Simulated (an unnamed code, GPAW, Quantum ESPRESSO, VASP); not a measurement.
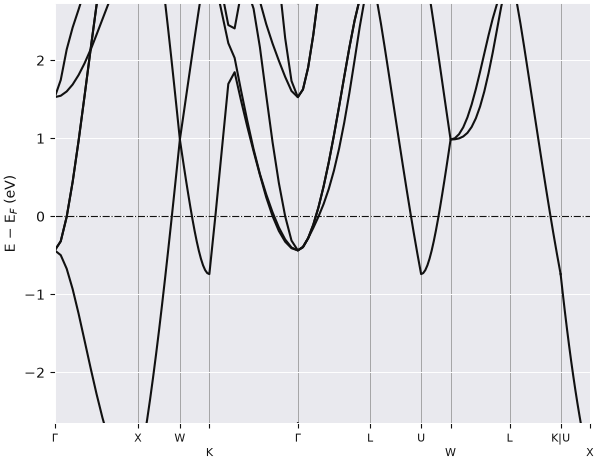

Band structure. Energies are counted from the Fermi level.

**Which of these calculations gave it?**
A. zincblende GaN, space group F-43m (No. 216), 2 atoms in the primitive cell (cubic a = 4.507 Å); TASK+SOC
B. rocksalt ZrN, space group Fm-3m, 2 atoms in the primitive cell (cubic a = 4.600 Å); PBEsol
C. rocksalt RbH, space group Fm-3m (No. 225), 2 atoms in the primitive cell (cubic a = 6.037 Å); HSE06
D. Ni₃Al, space group Pm-3m, 4 atoms in the cell (cubic a = 3.523 Å); PBEsol

B. A metal: 3 bands cross the Fermi level along this path. Bands cross the Fermi level on Γ–X, X–W, W–K, K–Γ, Γ–L, L–U, U–W and L–K, and not on W–L and U–X. A face-centred cubic lattice: the path Γ–X–W–K–Γ–L–U–W–L–K|U–X runs through the special points of its Brillouin zone.

Level of theory: PBEsol, unnamed-code PAW, no spin polarisation, no spin-orbit coupling, 10×10×10 k mesh, 420 eV cutoff, Fermi-Dirac smearing of 0.05 eV; code unnamed.

The PAW data sets were made with another functional. The cell is at −8 GPa in this functional.

Time and hardware:

- unnamed code: 1.3 s of wall time on 2 threads of an Arm Neoverse V1, started by `dft run input.yaml --threads 2 --pin off --max-ram 5632MiB --backend cpu --events-out ev --progress --plain --runs-dir out`.

The time is that of one run on a host shared with other jobs, which can slow it. A run may also have computed things that aren't shown. The unnamed code was a development build.
